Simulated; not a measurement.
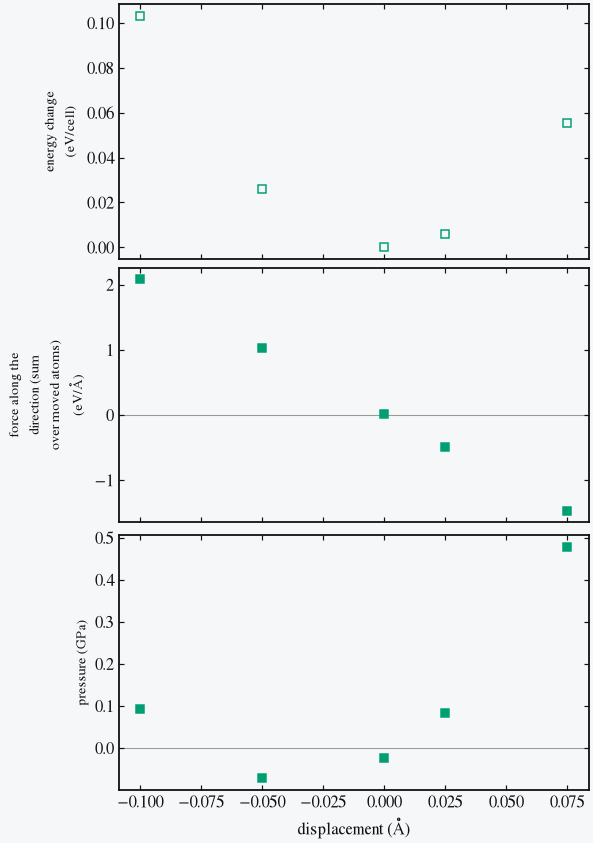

The figure shows the energy change, force along the direction (sum over moved atoms) and pressure against displacement for W₂N₃, space group P6_3/mmc (No. 194).

Cell as given: a = 2.895 Å, b = 2.895 Å, c = 15.305 Å, α = 90.00°, β = 90.00°, γ = 120.00°; 10 atoms.

How it was computed, with an electronic-structure code: one atom of a crystal moved along a line, all else fixed, by plane-wave density functional theory with PAW datasets, free energies less that of the undisturbed cell, pressure positive in compression; scalar-relativistic. Level: PBE with D3(BJ), no spin polarisation.

wave cutoff 420 eV; k mesh 18×18×4; occupations Gaussian; smearing width 0.15 eV; k shift (0, 0, 0) (mesh steps); start relaxed; moved atom 1; direction (0, −0.8318, −0.5551) (Cartesian unit vector).

Tabulate the plotted points.

| displacement (Å) | energy change (eV/cell) | force along the direction (sum over moved atoms) (eV/Å) | pressure (GPa) |
| --- | --- | --- | --- |
| −0.100 | 0.1031 | 2.08 | 0.093 |
| −0.050 | 0.0258 | 1.02 | −0.072 |
| 0.000 | 0.0000 | 0.01 | −0.025 |
| 0.025 | 0.0061 | −0.50 | 0.084 |
| 0.075 | 0.0555 | −1.47 | 0.478 |

Run times: 5 of the runs behind this (PBE+D3(BJ) single point; inputs of 10 atoms) took 52 s to 2.5 min of wall time each (median 1.7 min), on 2 threads of Arm Neoverse V1 or Intel Xeon at 2.5 GHz (Skylake/Cascade Lake). The hosts were shared, and the program was a development build.
